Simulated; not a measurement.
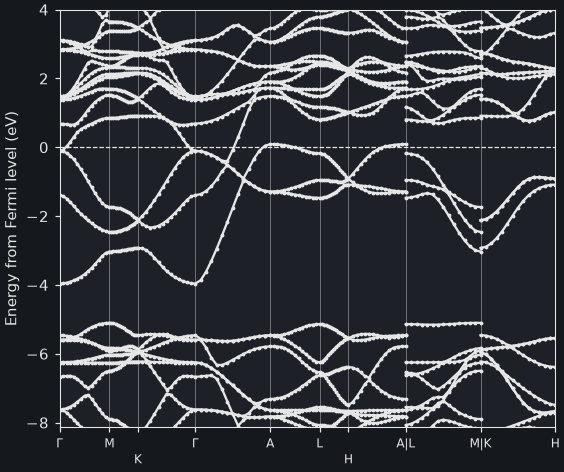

Band structure. Energies are counted from the Fermi level.

Which system does the plot belong to?
A. LaRhSi3, space group I4mm (No. 107), 5 atoms in the primitive cell (a = 4.270 Å, c = 9.869 Å (tetragonal axes)); PBEsol+SOC
B. NaFeAs, space group P4/nmm (No. 129), 6 atoms in the cell (a = 3.877 Å, c = 7.322 Å (tetragonal axes)); revPBE
C. TiO, space group P-62m (No. 189), 6 atoms in the cell (a = 4.989 Å, c = 2.873 Å (hexagonal axes)); PBEsol+U

Answer. C. A metal: bands cross the Fermi level along this path. The last band that the electron count would fill rises to 0.09 eV above the Fermi level at A, leaving holes there, and the next band dips to 0.40 eV below it between Γ and A, holding electrons: an overlap of 0.49 eV. Bands cross the Fermi level on Γ–M, K–Γ, Γ–A, A–L and H–A, and not on M–K, L–H, L–M and K–H. A hexagonal (primitive) lattice: the path Γ–M–K–Γ–A–L–H–A|L–M|K–H runs through the special points of its Brillouin zone.

PBEsol, Ti d U = 6 eV, built-in PAW, no spin polarisation, no spin-orbit coupling, 6×6×9 k mesh, 420 eV cutoff, Fermi-Dirac smearing of 0.05 eV.

U without spin polarisation on a metal has little footing. The PAW data sets were made with another functional. The k mesh is thin for a metal, so its Fermi level is uncertain. The cell is at 6 GPa in this functional. The cell comes from a database of computed structures, and whether it is the stable form of this composition wasn't checked.

Wall time of the runs: revPBE band structure (6 atoms), 16 s on 2 threads of AMD EPYC 9R45 (Zen 5); PBEsol+U band structure (6 atoms), 22 s on 2 threads of Arm Neoverse V1; PBEsol band structure with spin-orbit coupling (5 atoms), 2.2 min on 2 threads of Arm Neoverse V2. This isn't a like-for-like benchmark. The hosts were shared, and the program was a development build.
